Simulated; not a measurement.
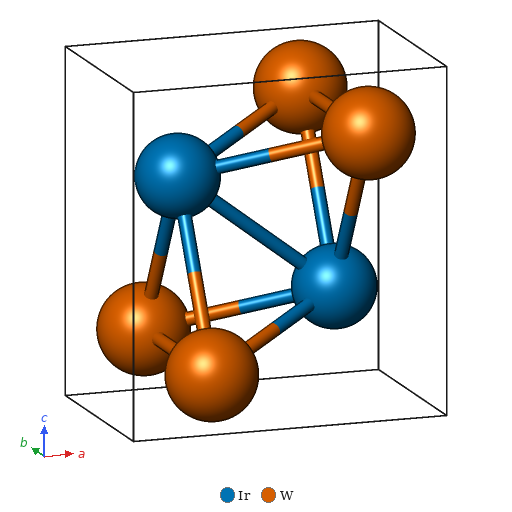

System: IrW, space group Pmma (No. 51). The picture shows the conventional cell.

Structure:
```cif
data_structure
_symmetry_space_group_name_H-M 'P 1'
_symmetry_Int_Tables_number 1
_cell_length_a 4.4851
_cell_length_b 2.7820
_cell_length_c 4.8549
_cell_angle_alpha 90.000
_cell_angle_beta 90.000
_cell_angle_gamma 90.000
_cell_volume 60.58
loop_
_atom_site_label
_atom_site_type_symbol
_atom_site_fract_x
_atom_site_fract_y
_atom_site_fract_z
_atom_site_occupancy
Ir1 Ir 0.25000 0.50000 0.67641 1
Ir2 Ir 0.75000 0.50000 0.32359 1
W1 W 0.25000 0.00000 0.17212 1
W2 W 0.75000 0.00000 0.82788 1
```

One of the inputs:
```
crystal:
  lattice:
    - [4.4762925085, 0.0, 0.0]
    - [0.0, 2.7872260615, 0.0]
    - [0.0, 0.0, 4.853305905]
  atoms:
    - { symbol: Ir, position: [0.25, 0.5, 0.6757873657] }
    - { symbol: Ir, position: [0.75, 0.5, 0.3242126343] }
    - { symbol: W, position: [0.25, 0.0, 0.1735127675] }
    - { symbol: W, position: [0.75, 0.0, 0.8264872325] }
basis:
  ecutwfc: 420
kpoints:
  mp_grid: { grid: [10, 16, 10] }
hamiltonian:
  xc: pbe
scf:
  occupations: { method: gaussian, width: 0.1 }
output:
  forces: true
  stress: true
  eigenvalues: true
relax:
  adjacent_minimum: "off"
  f_tol: 0.005
  max_steps: 80
  cell: { stress_tol: 0.05 }
```

Launched with:
```bash
dft run input.yaml --threads 1 --pin off --max-ram 2560MiB --backend cpu --events-out ev --progress --plain --runs-dir out
```

Calculation: third-order Birch-Murnaghan fit to density functional energies at scaled volumes of the given relaxed cell, shape and atoms relaxed at each volume; energies count from the fitted minimum; plane waves with PAW datasets, Γ-centred k mesh. Level: PBE, no spin polarisation.

- wave cutoff: 420 eV
- k mesh: 10×16×10
- occupations: Gaussian
- smearing width: 0.1 eV

Describe the result: the energy above the minimum and pressure against volume. The volume takes the values 13.327, 13.781, 14.236, 14.690, 15.144, 15.599, 16.053, 16.659 Å³/atom.

A third-order Birch–Murnaghan fit gives V0 = 15.14 Å³/atom, B0 = 332 GPa and B′ = 4.7. The energy above the minimum is 287.3 meV/atom at volume 13.327 Å³/atom and 131.2 meV/atom at 16.659 Å³/atom; the lowest computed point is at volume 15.144 Å³/atom (−0.1 meV/atom), in a single well. The pressure falls from 57.12 GPa at volume 13.327 Å³/atom to −25.25 GPa at 16.659 Å³/atom, and changes sign near 15.14 Å³/atom. The solid is metallic at every point.

```csv
volume (Å³/atom),energy above the minimum (meV/atom),pressure (GPa)
13.327,287.3,57.12
13.781,151.8,39.06
14.236,63.4,23.79
14.690,14.8,10.90
15.144,-0.1,0.01
15.599,13.4,-9.17
16.053,50.8,-16.89
16.659,131.2,-25.25
```

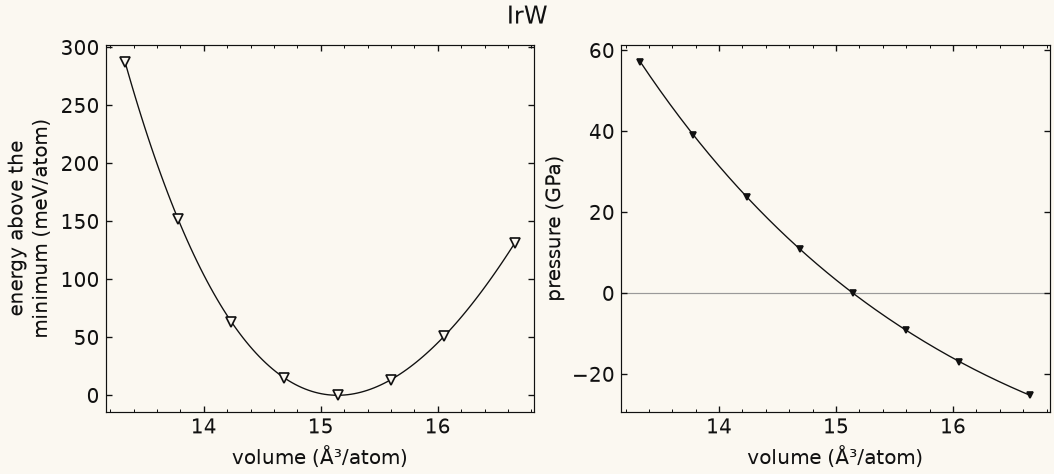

Wall-clock times with 4 atoms in the input, where recorded: PBE fixed-volume relaxation (7 runs), 59 to 88 s each; PBE cell relaxation, 88 s. They ran on one thread of Intel Xeon 6975P-C (Granite Rapids). The times give a sense of scale, and aren't a controlled comparison. The hosts were shared with other jobs. The program was a development build.
